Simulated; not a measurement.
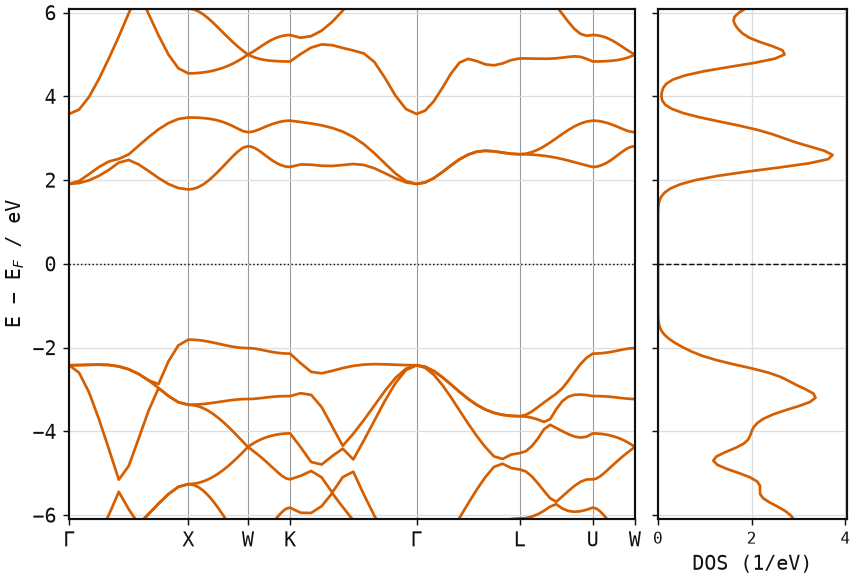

Band structure and density of states. Energies are counted from the Fermi level. The path runs straight from each named point to the next. The DOS curve is built from the levels of the k mesh with Gaussians 0.55 eV wide, which also blur the band edges; ripples of that width can come from the mesh.

Q: Which Bravais lattice do the labels of the path belong to?

A: A face-centred cubic lattice: the path Γ–X–W–K–Γ–L–U–W runs through the special points of its Brillouin zone.

System: fluorite-type HfO2, space group Fm-3m (No. 225), 3 atoms in the primitive cell.

Space group Fm-3m (No. 225). a = 5.115 Å, b = 5.115 Å, c = 5.115 Å, α = 90.00°, β = 90.00°, γ = 90.00°
| atom | site | symmetry | x | y | z |
| --- | --- | --- | --- | --- | --- |
| Hf | 4a | m-3m | 0.0000 | 0.0000 | 0.0000 |
| O | 8c | -43m | 0.2500 | 0.2500 | 0.7500 |

Method: PBEsol, all-electron LAPW, inner shells corrected to Dirac's equation, no spin polarisation, no spin-orbit coupling, 9×9×9 k mesh.

Q: Read off the fundamental gap and say whether it is direct.

A: The bands leave a gap. The gap along this path is 3.59 eV and direct: both edges lie at X.

Q: How many bands meet at the valence-band top?

A: The top valence level at X is a single band, not degenerate (spin aside).

Q: Where is the tallest peak of the filled states in the window?

A: Within the window shown, the tallest peak of the filled states lies 1.4 eV under the valence-band top, at about 3.4 states per eV and cell.

Q: How much do the top valence band and the lowest conduction band disperse along the path?

A: The top valence band spans 1.8 eV and the lowest conduction band 1.0 eV.

Spin-orbit coupling is left out, which matters for Hf. LDA, GGA and most meta-GGA functionals understate gaps. The cell is at −10 GPa in this functional. The usual form of HfO2 is monoclinic (baddeleyite).

Cost: the PBEsol band structure behind this (3 atoms in its input) took 17 s (wall time) on 2 threads of Arm Neoverse V1. Launch command: `dft run input.yaml --threads 2 --pin off --max-ram 8192MiB --backend cpu --events-out ev --progress --plain --runs-dir out`. The host was shared, so the time is rough. The program was a development build.
